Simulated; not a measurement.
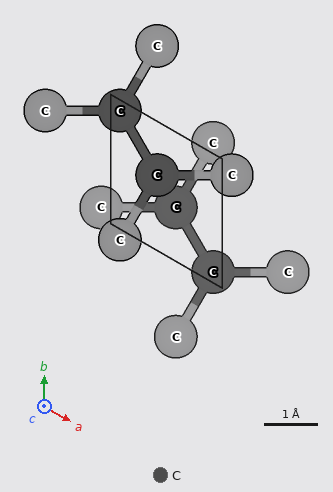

**Figure 1.** The structure as given in the input (ball-and-stick view of the cell of the calculation, along the c axis; neighbours outside the cell are drawn fainter).

**C: single-point calculation**

C (Cmme, 4 atoms in the cell), computed with DFT PBE+D3(BJ), scalar-relativistic, plane waves, PAW, spin-polarised.

The structure derives from a Materials Project entry.

Log
```
Engine: dft, x86_64-unknown-linux-gnu
Pseudopotentials: kind: paw
Pseudopotential: C, paw, valence charge 4, recommended cutoff 420 eV (normal), C.paw
Functional definition: PBE
  parameter kappa = 0.804
  parameter beta = 0.06672455060314922
  exchange = pbe_x(kappa = kappa, mu = beta*pi^2/3)
  correlation = pbe_c(beta = beta)
Crystal: 4 atoms, lattice volume = 37.475 Å³
Basis set: ecut = 420 eV, 713 PW (Γ), exchange–correlation on 36×36×96 points (8 copies of the dense FFT grid, shifted against one another)
Bands: 14, of which v1, the nominal top of the filled ones, is band 8 counted from 1 (7 counted from 0)
Symmetry: 8 space group operations
Space group: Cmme (ITA 67), of the structure as read, at distance tolerance 3.3e-5 Å
Magnetic group: BNS 67.501 (UNI 599), of the structure as read, at distance tolerance 3.3e-5 Å
k-points: 129 of 576
Non-local potential: C, projectors of the file, l = 0: 2, l = 1: 2, l = 2: 1
PAW form: soft (Blöchl's): semilocal exchange-correlation on the pseudo side does not see the compensation charge
PAW one-centre angular grid: C, 110 points (default); XC on 64 Gauss nodes
Initial density: superposition of atomic densities (chi_scale 0.1, normalization cell)
Starting moments: Σ|m| = 4 μB on 4 of 4 sites
Initial wavefunctions: pseudopotential atomic-orbital guess
Functional: x = pbe(κ = 0.804, μ = 0.2195149727645171), c = pbe(β = 0.06672455060314922)
SCF iter   1: F=—  HF=-1004.871472 eV  |F-HF|=—  |Δ(HF+E_count)|=         —  Δρ=1.22e-1 (↑7.14e-2 ↓1.22e-1)  dr2=5.44e0  dr2_m=2.02e0  M=0.056 μB ∫|m|=0.104 μB  β_m=0.30  ethr=3.10e-3  ⟨swp⟩=5.4  Hψ=18635  notcnv=0
preconditioner: auto → none  [insulator: Δε(μ)=0.449 eV  Ē_g=17.968 eV  σ=0.100 eV  W_gap=1.00  n_scr=4 (ndim 8)  ℏωp=24.3 eV  f_vac=0.000  D(μ)=0.00/eV (n_scr^D=0)  ε∞_Penn≈2.8]
SCF iter   2: F=—  HF=-1004.142735 eV  |F-HF|=—  |Δ(HF+E_count)|=   7.29e-1  Δρ=7.98e-2 (↑4.98e-2 ↓7.98e-2)  dr2=1.79e0  dr2_m=1.00e0  M=0.056 μB ∫|m|=0.082 μB  β_m=0.30  ethr=3.10e-3  ⟨swp⟩=2.3  Hψ=8664  notcnv=0  defer=386
SCF iter   3: F=—  HF=-1003.919572 eV  |F-HF|=—  |Δ(HF+E_count)|=   2.23e-1  Δρ=3.93e-2 (↑3.93e-2 ↓3.78e-2)  dr2=2.87e-2  dr2_m=4.91e-1  M=0.049 μB ∫|m|=0.070 μB  β_m=0.30  ethr=3.10e-3  ⟨swp⟩=3.0  Hψ=8220  notcnv=0  defer=403
SCF iter   4: F=—  HF=-1004.120269 eV  |F-HF|=—  |Δ(HF+E_count)|=   2.01e-1  Δρ=2.68e-2 (↑2.68e-2 ↓2.68e-2)  dr2=3.84e-3  dr2_m=2.43e-1  M=0.039 μB ∫|m|=0.055 μB  β_m=0.30  ethr=1.80e-4  ⟨swp⟩=1.6  Hψ=5670  notcnv=0  defer=391
SCF iter   5: F=—  HF=-1004.218917 eV  |F-HF|=—  |Δ(HF+E_count)|=   9.86e-2  Δρ=1.88e-2 (↑1.87e-2 ↓1.88e-2)  dr2=1.83e-5  dr2_m=1.21e-1  M=0.033 μB ∫|m|=0.044 μB  β_m=0.30  ethr=2.40e-5  ⟨swp⟩=2.3  Hψ=4917  notcnv=0  defer=391
SCF iter   6: F=—  HF=-1004.266947 eV  |F-HF|=—  |Δ(HF+E_count)|=   4.80e-2  Δρ=1.33e-2 (↑1.33e-2 ↓1.33e-2)  dr2=6.91e-6  dr2_m=6.07e-2  M=0.027 μB ∫|m|=0.035 μB  β_m=0.30  ethr=1.15e-7  ⟨swp⟩=3.2  Hψ=6696  notcnv=0  defer=393
Mixer restart at iter 6: flushing history
spin-set hold released at iteration 6 (site moments contracting): the magnetisation degrees of freedom join the quasi-Newton model from the next iteration; the mixer history was flushed
SCF iter   7: F=—  HF=-1004.291068 eV  |F-HF|=—  |Δ(HF+E_count)|=   2.41e-2  Δρ=9.47e-3 (↑9.47e-3 ↓9.45e-3)  dr2=3.64e-6  dr2_m=3.07e-2  M=0.021 μB ∫|m|=0.027 μB  β_m=0.65  ethr=4.32e-8  ⟨swp⟩=3.3  Hψ=6658  notcnv=0  defer=393
SCF iter   8: F=—  HF=-1004.316059 eV  |F-HF|=—  |Δ(HF+E_count)|=   2.50e-2  Δρ=3.03e-4 (↑3.02e-4 ↓3.03e-4)  dr2=1.70e-7  dr2_m=3.14e-5  M=0.001 μB ∫|m|=0.003 μB  β_m=0.82  ethr=2.28e-8  ⟨swp⟩=3.3  Hψ=7687  notcnv=0  defer=394
SCF iter   9: F=—  HF=-1004.316094 eV  |F-HF|=—  |Δ(HF+E_count)|=   3.46e-5  Δρ=9.21e-5 (↑9.21e-5 ↓9.13e-5)  dr2=3.19e-7  dr2_m=2.87e-6  M=0.000 μB ∫|m|=0.001 μB  β_m=0.91  ethr=1.06e-9  ⟨swp⟩=3.2  Hψ=7408  notcnv=0  defer=395
SCF iter  10: F=—  HF=-1004.316099 eV  |F-HF|=—  |Δ(HF+E_count)|=   5.10e-6  Δρ=1.98e-5 (↑1.96e-5 ↓1.98e-5)  dr2=3.09e-6  dr2_m=3.26e-9  M=0.000 μB ∫|m|=0.000 μB  β_m=0.63  ethr=1.06e-9  ⟨swp⟩=3.1  Hψ=6826  notcnv=0  defer=395
iter 11 did not close the SCF: its close was put off for a magnetic moment that had not settled (scf_convergence_deferred on its scf_iter line)
SCF iter  11: F=-1004.316098 eV  HF=-1004.316098 eV  |F-HF|=5.39e-9  |Δ(HF+E_count)|=   8.88e-7  Δρ=3.06e-6 (↑3.06e-6 ↓2.98e-6)  dr2=5.91e-10  dr2_m=3.08e-9  M=0.000 μB ∫|m|=0.000 μB  β_m=0.75  ethr=6.25e-10  ⟨swp⟩=8.4  Hψ=20717  notcnv=0
iter 12 did not close the SCF: its close was put off for a magnetic moment that had not settled (scf_convergence_deferred on its scf_iter line)
SCF iter  12: F=-1004.316098 eV  HF=-1004.316098 eV  |F-HF|=2.19e-10  |Δ(HF+E_count)|=   6.40e-9  Δρ=6.63e-7 (↑6.63e-7 ↓5.77e-7)  dr2=3.46e-11  dr2_m=1.27e-10  M=0.000 μB ∫|m|=0.000 μB  β_m=0.79  ethr=3.69e-12  ⟨swp⟩=1.1  Hψ=10011  notcnv=0
SCF iter  13: F=-1004.316098 eV  HF=-1004.316098 eV  |F-HF|=6.14e-12  |Δ(HF+E_count)|=  2.70e-10  Δρ=7.88e-8 (↑7.00e-8 ↓7.88e-8)  dr2=1.55e-13  dr2_m=1.83e-12  M=0.000 μB ∫|m|=0.000 μB  ethr=1.00e-12  ⟨swp⟩=1.0  Hψ=9906  notcnv=0
WARN: the starting moments were not kept: the SCF closed with an absolute magnetisation of 8.7e-7 μB, where they sum to 4 μB in size (4 sites). That is at most 0.1 of that sum. Measured as dr2_m measures the in/out step, that magnetisation stands 1.0e-13 eV from none, at or under the dr2_threshold of 1.0e-7 eV: it is no larger than a step whose dr2_m would equal this threshold. The system may hold no moment; this SCF shows only that its start led to no more than that. To try another start: raise the starting moments (crystal.atoms[].spin, magnetization.per_species, magnetization.initial_magnetization, or on a non-collinear deck that types none of these the spinor_matrix: blocks that start its atoms; where the total moment is fixed, keep their sum and leave initial_magnetization as it is; typed ones take the place of any that the run laid by itself, positive ones on a crystal's lanthanoids without a Hubbard term where scf.initial_density.shell_occupations: [] is typed) or, if the notice of its spin-set hold's release reads "site moments contracting" or "site moments show no strong build", lengthen the hold (scf.mixing.spin_hold: { on: { confirm: 4 } }). Each may lead to a state that holds a moment. A second SCF, from the converged charge density, with the starting moments and any scf.initial_density.shell_occupations laid on it anew, would have followed, and was not run: the deck does not ask for one (magnetization.retry_lost_moments is false, the default). To let it run, set magnetization.retry_lost_moments: true and run the deck again, where that key's refused combinations let it; where memory then withholds it, that run's warning says so.
SCF 1 converged in 13 iterations: F = -1004.316098 eV  dr2 = 1.55e-13
  greatest PAW one-centre occupation: 0.675 electrons in one spin orbital (limit 2), on the C atom at site 3 (counted from 0), in its partial waves of l = 0
```

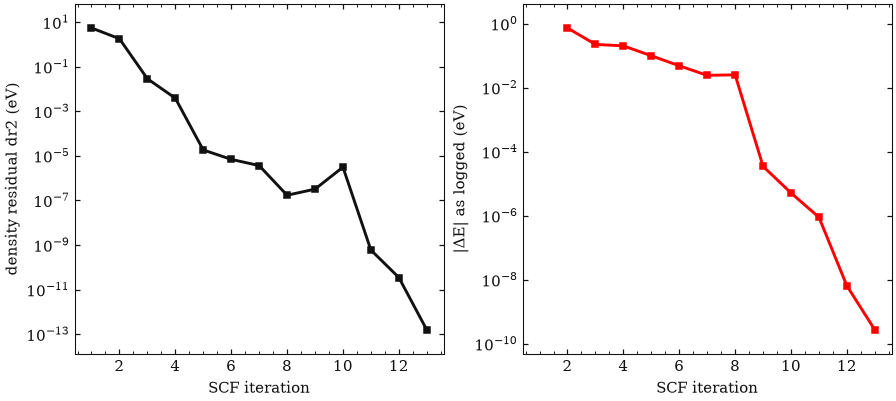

**Figure 2.** Convergence of the self-consistent field: density residual dr2 and size of the energy change against the SCF iteration. The residual comes down, with one marked jump up, by a factor of about 10, at step 10.

```
SCF converged after 13 iterations
Magnetization: 0.0000 μB (8.0000 up, 8.0000 down)
Absolute magnetization: 0.0000 μB (∫|ρ↑−ρ↓|, with the PAW one-centre terms)
Spin contamination: 0.0000 ħ² per cell (⟨S²⟩ above its minimum at these occupations)
Per-site moments (μB) at R_I (Å): [(2.16343618426017e-8, 0.5847801119519418), (2.1634361829193897e-8, 0.5847801119519418), (2.1634361830933236e-8, 0.5847801119519418), (2.163436183191625e-8, 0.5847801119519418)]
Free energy (F): -1004.316098 eV
Harris-Foulkes:  -1004.316098 eV  (|F-HF|=6.14e-12)
Internal energy: -1004.315062 eV  (E = F + TS)
E sigma→0 (E₀):  -1004.315580 eV
Entropy (-TS):   -0.001036 eV (-0.259 meV/atom)
Fermi energy:    6.346357 eV
--- Per-component energies (eV) ---
  E_band       = -45.295134
  E_kinetic    = 364.885958
  E_local      = -688.525958  (includes V_loc(G=0)·N_el)
  E_nonlocal   = 109.529124
  E_hartree    = 217.165239
  E_xc         = -192.333496
  E_vxc        = -238.143577  (∫ρ·V_xc dr)
  E_paw        = -397.504710  (= ΣΔE_a)
  E_vpaw       = -27.371182  (= ΣTr[D̂ρ^β])
  E_aug_tail   = 0.000029  (compensation charges beyond the density's cutoff)
  E_ewald      = -416.953384
  E_disp       = -0.577863  (pairwise vdW)
  E_smearing   = -0.001036  (= −TS)
  E_closure    = -0.000000  (closes the sum)
  Σ components = -1004.316098   (vs F -1004.316098, Δ=0.00e0)
--- Forces (eV/Å), atoms counted from 1 ---
  atom   1  C      0.00000000     0.02409932    -0.00487170
  atom   2  C      0.00000000     0.02409932     0.00487170
  atom   3  C     -0.00000000    -0.02409932     0.00487170
  atom   4  C     -0.00000000    -0.02409932    -0.00487170
  max |Σ_I F_I| component: 0.00e0 eV/Å
--- Stress (GPa, compression-positive) ---
        4.787514      -0.000000       0.000000
       -0.000000       4.564459      -0.000000
        0.000000      -0.000000      -1.375060
  P = ⅓ Tr σ = 2.6590 GPa (26.590 kbar)
--- Band table (eV; the first three rows and the last of 258) ---
  k-point 0 ↑: bands = ["-13.3421", "-13.1667", "-1.9928", "-0.6145", "3.3156", "3.3212", "3.3221", "3.3400", "10.1153", "14.7359", "14.7689", "14.7889", "14.7913", "15.4050"]
  k-point 1 ↑: bands = ["-13.3177", "-13.1930", "-1.8174", "-0.8474", "3.3165", "3.3209", "3.3251", "3.3375", "10.7091", "14.2492", "14.7443", "14.7716", "14.7835", "14.7866"]
  k-point 2 ↑: bands = ["-13.2654", "-13.2470", "-1.4065", "-1.3132", "3.3181", "3.3190", "3.3300", "3.3324", "12.1702", "12.3713", "14.7605", "14.7668", "14.7776", "14.7801"]
  k-point 128 ↓: bands = ["-7.9652", "-7.9510", "-6.9677", "-6.9570", "-0.0986", "-0.0949", "3.9274", "4.0037", "7.9823", "8.0520", "13.8413", "13.8653", "18.6111", "18.7196"]
--- Löwdin populations: 4 sites ---
  site symbol       q [e]    m [muB]
     0      C      3.9632     0.0000
     1      C      3.9632     0.0000
     2      C      3.9632     0.0000
     3      C      3.9632     0.0000
  spilling = 0.009188 (of n_electrons = 16.000000)
```

File populations.tsv
```
# site	symbol	l	j	q_up	q_dn
# orbitals = lowdin
# n_electrons = 16.000000
# spilling = 0.009188
0	C	0_2S	-	0.452177	0.452177
0	C	1_2P	-	1.529447	1.529447
1	C	0_2S	-	0.452177	0.452177
1	C	1_2P	-	1.529447	1.529447
2	C	0_2S	-	0.452177	0.452177
2	C	1_2P	-	1.529447	1.529447
3	C	0_2S	-	0.452177	0.452177
3	C	1_2P	-	1.529447	1.529447
```

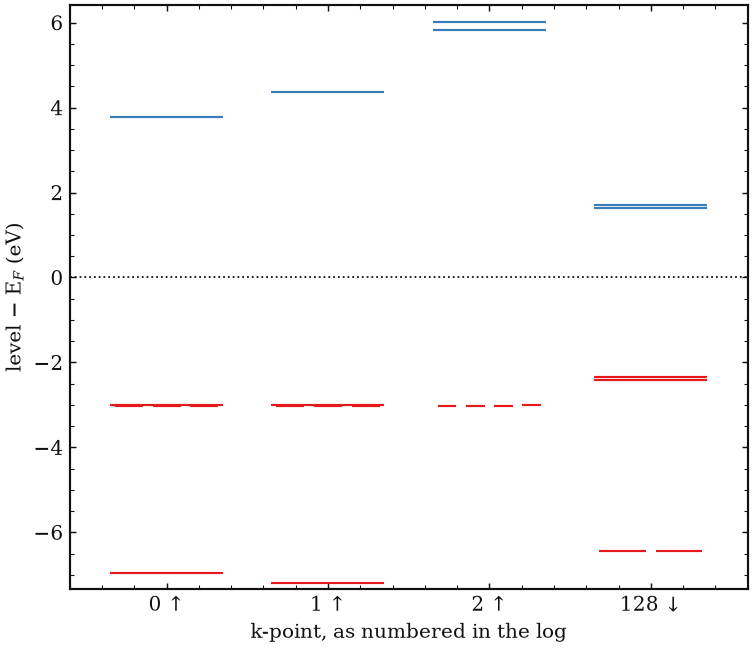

**Figure 3.** Kohn–Sham levels near the Fermi level (dotted) at the few k-points that the log prints; levels within 0.02 eV of each other stand side by side. Among these points the highest filled and lowest empty levels are 3.98 eV apart; the gap on the full mesh, 0.02 eV, has an edge at a point that isn't printed.

This output came from the following input.

Input file
```yaml
crystal:
  lattice:
    - [1.22804797, -2.12706182, 0.0]
    - [1.22804797, 2.12706182, 0.0]
    - [0.0, 0.0, 7.17326776]
  atoms:
    - { symbol: C, position: [0.08337946, 0.91662054, 0.7531376], spin: 1.0 }
    - { symbol: C, position: [0.58337946, 0.41662054, 0.2468624], spin: 1.0 }
    - { symbol: C, position: [0.91662054, 0.08337946, 0.2468624], spin: 1.0 }
    - { symbol: C, position: [0.41662054, 0.58337946, 0.7531376], spin: 1.0 }
basis:
  ecutwfc: 420
kpoints:
  mp_grid: { grid: [12, 12, 4] }
hamiltonian:
  xc: pbe
  dispersion: d3bj
scf:
  occupations: { method: gaussian, width: 0.1 }
  lower_state_search: "off"
output:
  forces: true
  stress: true
  eigenvalues: true
  populations: true
magnetization:
  spin_polarized: true
```

Launched with:
```bash
dft run input.yaml --threads 1 --pin off --max-ram 2560MiB --backend cpu --events-out ev --progress --plain --runs-dir out
```

Results in brief

```tsv
quantity	value
outcome	converged
space group (tolerance 0.01 Å)	Cmme (67)
electrons treated	16
free energy	−1004.3161 eV
Fermi energy	6.346 eV
gap on the k-point mesh	0.02 eV
net moment of the cell	0.00 μB
integrated absolute moment	0.00 μB
pressure	2.66 GPa
largest force (length of the vector)	0.025 eV/Å
hardware	1 thread of Intel Xeon (Sapphire Rapids), 32 GiB of memory available, shared host
wall time	9 s
peak memory	0.42 GiB
```

Warnings of the run: starting moments were lost or changed.
